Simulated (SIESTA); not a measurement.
# Energy of Cd along an even scaling of the cell

System: Cd (4 atoms in the cell).
Method: Kohn-Sham DFT of a periodic cell, PBE, PseudoDojo 0.4 standard, converted to PSML, no spin polarisation (SIESTA 5.4.2).

The 7 runs differ only in the geometry, by an even scaling of the cell at fixed fractional positions. The structure derives from a Materials Project entry.

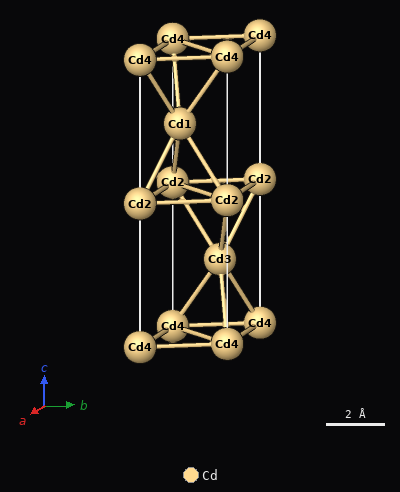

Figure 1. The structure of run 4 (ball-and-stick view of the cell of the calculation, seen slightly off an axis; atoms are numbered from 1 in the order of the input). An atom can appear more than once, as a periodic image.

## Input of run 4
```
SystemName                      Cd
SystemLabel                     Cd
NumberOfSpecies                 1
NumberOfAtoms                   4
%block ChemicalSpeciesLabel
  1  48 Cd
%endblock ChemicalSpeciesLabel

LatticeConstant                 1.0 Ang
%block LatticeVectors
     3.0930676374     0.0000000000     0.0000000000
    -1.5465338187     2.6786751496     0.0000000000
     0.0000000000     0.0000000000    10.4307369600
%endblock LatticeVectors
AtomicCoordinatesFormat         Fractional
%block AtomicCoordinatesAndAtomicSpecies
     0.6666666667     0.3333333333     0.7500000000  1  Cd
     0.0000000000     0.0000000000     0.5000000000  1  Cd
     0.3333333333     0.6666666667     0.2500000000  1  Cd
     0.0000000000     0.0000000000     0.0000000000  1  Cd
%endblock AtomicCoordinatesAndAtomicSpecies

%block kgrid.MonkhorstPack
   10   0   0  0.0
    0  10   0  0.0
    0   0   3  0.0
%endblock kgrid.MonkhorstPack
XC.Functional                   GGA
XC.Authors                      PBE
PAO.BasisSize                   DZP
PAO.EnergyShift                 0.003 Ry
Mesh.Cutoff                     800 Ry
OccupationFunction              FD
ElectronicTemperature           0.05 eV
MaxSCFIterations                120
SCF.MustConverge                false
SCF.Mixer.Method                Pulay
SCF.Mixer.Weight                0.25
SCF.Mixer.History               8
SCF.DM.Tolerance                5.0e-05
SCF.H.Tolerance                 1.0e-03 eV
WriteForces                     true
Charge.Mulliken                 end
Charge.Hirshfeld                end
Charge.Voronoi                  end
SaveRho                         true
SaveElectrostaticPotential      true
%block PAO.Basis
  Cd 5
  n=4 0 2
    2.625 0.000
  n=5 0 2
    7.565 0.000
  n=4 1 2
    2.973 0.000
  n=5 1 1
    7.565
  n=4 2 2
    4.575 0.000
%endblock PAO.Basis
```

Command:
```bash
siesta Cd.fdf > Cd.out 2>&1
```

Run 5 has the same physical settings and fractional positions; its lattice vectors (Å) are:
```
   3.113552    0.000000    0.000000
  -1.556776    2.696415    0.000000
   0.000000    0.000000   10.499817
```

## Results, with one run withheld

```tsv
run	volume per atom (Å³)	free energy per atom, from the lowest run given (meV)	pressure (GPa)
1	20.309	40.98	6.57
2	20.741	25.63	4.84
3	21.173	14.48	3.52
4	21.606	6.48	2.41
5	22.038	?	?
6	22.470	0.00	0.15
7	22.902	0.65	−0.61
```

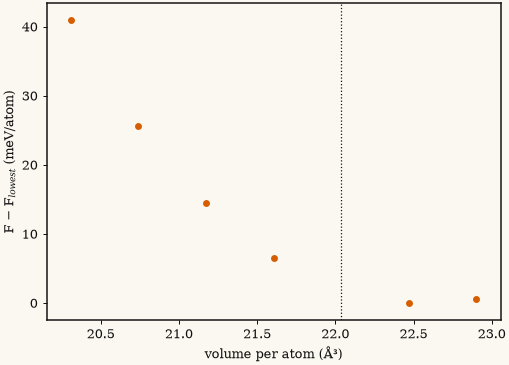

Figure 2. Free energy per atom of the runs given; the dotted line marks run 5.

Estimate the energy of run 5 from the others.

A cubic polynomial in V^(−2/3) (the Birch–Murnaghan form), fitted to the 6 runs given, misses them by at most 0.11 meV per atom. With x = V^(−2/3) − 0.12933 Å⁻², it reads F = 8.139 + 4020 x + 4.9799e+05 x² + 1.3934e+06 x³ (meV per atom). At run 5 it gives 1.86 meV per atom, and the run itself gives 1.67. The slope of the fit gives a pressure −dF/dV of 1.19 GPa there, and the run prints 1.16 GPa. The fit has its minimum at 22.567 Å³ per atom, where V d²F/dV² gives 47.6 GPa. Cell shape and fractional positions are held, so this is the stiffness under even scaling; the relaxed bulk modulus wasn't computed.

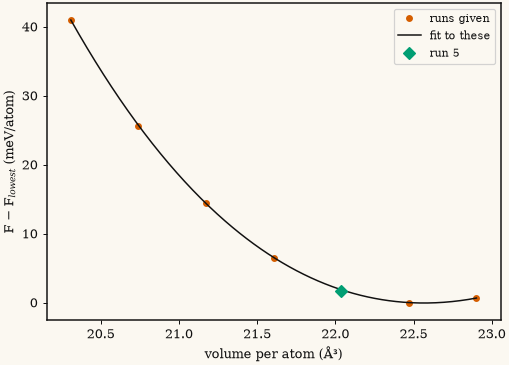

Figure 3. The fit and the withheld run.

## Some lines of the output (run 5)
```
[...]
outcell: Cell volume (Ang**3)        :     88.1505
stepf: Fermi-Dirac step function
siesta: Etot    =    -19080.017096
siesta: FreeEng =    -19080.031925
        iscf     Eharris(eV)        E_KS(eV)     FreeEng(eV)     dDmax    Ef(eV) dHmax(eV)
siesta: E_KS(eV) =           -19082.5521
siesta: E_KS - E_eggbox =    -19082.5521
siesta: Etot    =    -19082.552098
siesta: FreeEng =    -19082.565406
siesta:         Fermi =      -2.304754
siesta: Cell volume =         88.150470 Ang**3
    Orbital volume contribution        =           3.634849 eV
```

Notes: Points of doubt noted for this run: mulliken charges of long orbitals. With a small basis of atomic orbitals these values can differ much from converged plane-wave results.

Timing: 7 timed runs behind this (PBE single point; inputs of 4 atoms) needed 37 to 45 s of wall time each (median 41 s), on one thread of Arm Neoverse V2. Launch command of the longest: `siesta < Cd.fdf > Cd.out 2>&1`. The hosts were shared, so the times are rough.
